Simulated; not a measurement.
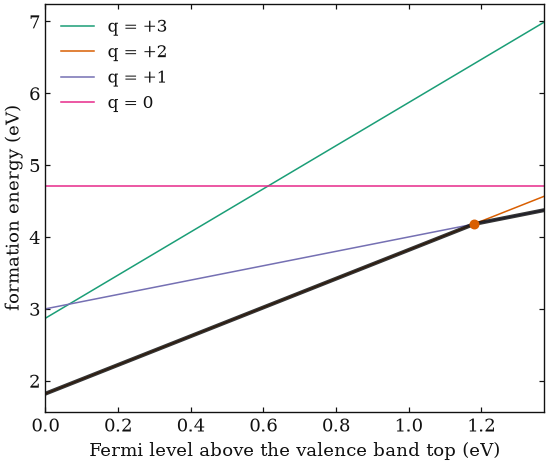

How it was computed, with an electronic-structure code: charge states of a point defect in a periodic supercell, each relaxed, energies over the elements' standard states with the Fermi level at the host's valence band top, point-charge and potential alignment terms added, no band filling term, levels over that top; plane waves with PAW datasets; energies extrapolated to zero smearing. Level: PBE, allowed.

host atoms in supercell 32; wave cutoff 420 eV; k mesh 2×2×2; occupations Gaussian; smearing width 0.01 eV; k shift (0.5, 0.5, 0.5) (mesh steps); start displacement 0 Å; defect kind vacancy; removed element C; added element none; defect place (0, 0, 0) (fraction of the host cell vector); host gap 1.373 eV; static dielectric xx yy zz (10.39, 10.39, 10.39).

Cell as given: a = 3.097 Å, b = 3.097 Å, c = 3.097 Å, α = 60.00°, β = 60.00°, γ = 60.00°; 2 atoms.

**Figure.** Formation energy of each charge state against the Fermi level for vacancy (removed C) in SiC. The thick line follows the lowest charge state; the axis spans the host's computed gap.

The stable charge changes at 1.18 eV (+2/+1) above the valence band top. Of the charges run, the lowest is +2 at the valence band top, +2 at mid-gap and +1 at the conduction band bottom, 1.37 eV higher. With the Fermi level at mid-gap the formation energy is 3.2 eV against the elements' standard states.

Note: charged cell in a neutralising background; coarse k mesh; fractional moment from partly filled bands; narrow smearing for a metal; potential alignment in doubt; small supercell; symmetry that the supercell leaves at the site kept.

Wall-clock times: PBE single point (32 atoms), 2.5 s; PBE relaxation (4 runs, 31 atoms), 9.2 to 38 s each. They ran on 4 threads of Arm Neoverse V1. Launch command: `dft run input.yaml --threads 4 --pin off --max-ram 6144MiB --backend cpu --events-out ev --progress --plain --runs-dir out`. This isn't a like-for-like benchmark. The machines were shared with other jobs. The program was a development build.
